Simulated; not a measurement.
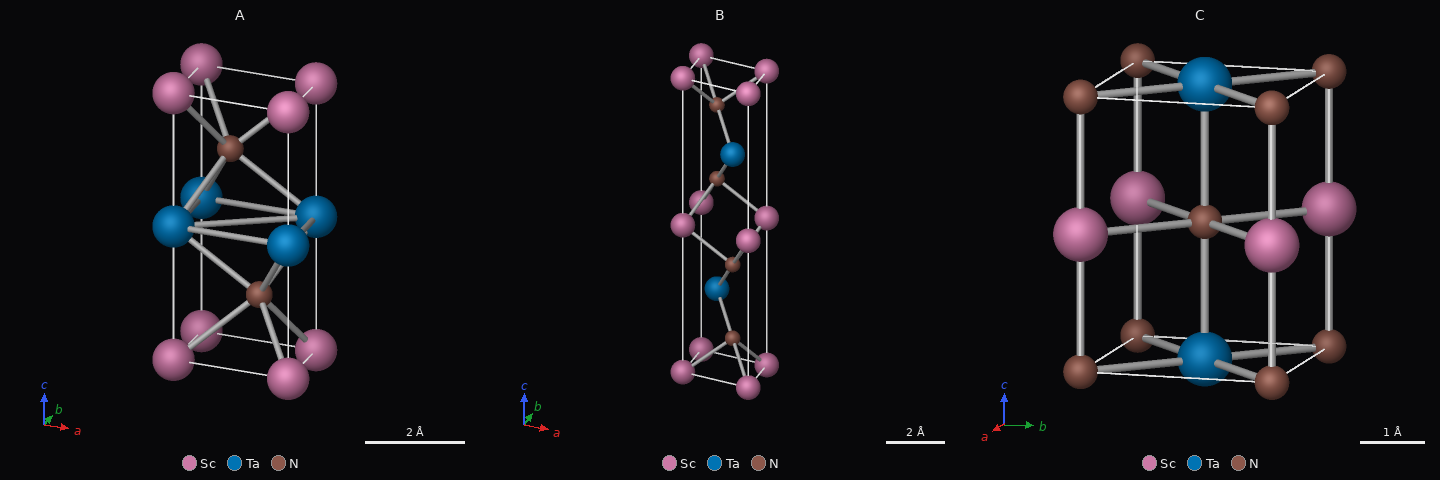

Three structures of ScTaN₂, each relaxed to rest (conventional cells in solid outline, small ones repeated, each panel with its own scale). Method: DFT PBE, scalar-relativistic, plane waves, PAW, without spin polarisation.

What are the structures shown?

Answer. A: 4 atoms a cell on a primitive hexagonal lattice, P-3m1; B: 8 atoms a cell on a primitive hexagonal lattice, P6_3/mmc; C: 4 atoms a cell on a primitive tetragonal lattice, P4/mmm.

Rank them by energy, lowest first.

Answer. B, then C (+163 meV/atom) and A (+391 meV/atom), energies at zero smearing.

Collect the results in a table.

Answer.
| panel | structure | E − E(lowest) (meV/atom) | volume (Å³/atom) | gap (eV) |
| --- | --- | --- | --- | --- |
| B | P6_3/mmc | 0 | 10.8 | metal |
| C | P4/mmm | 163 | 10.9 | metal |
| A | P-3m1 | 391 | 11.3 | metal |

Some of these may be structure types tried for this composition rather than known phases, and the most stable form need not be among them. Gaps are taken on the k-mesh, the band path or extra points of each run.

Timing: 3 timed runs behind this (PBE cell relaxation; inputs of 4 to 8 atoms) needed 60 to 97 s of wall time each, on one thread of Arm Neoverse V2. Launch command: `dft run input.yaml --threads 1 --pin off --max-ram 2560MiB --backend cpu --events-out ev --progress --plain --runs-dir out`. The hosts were shared, and the program was a development build.
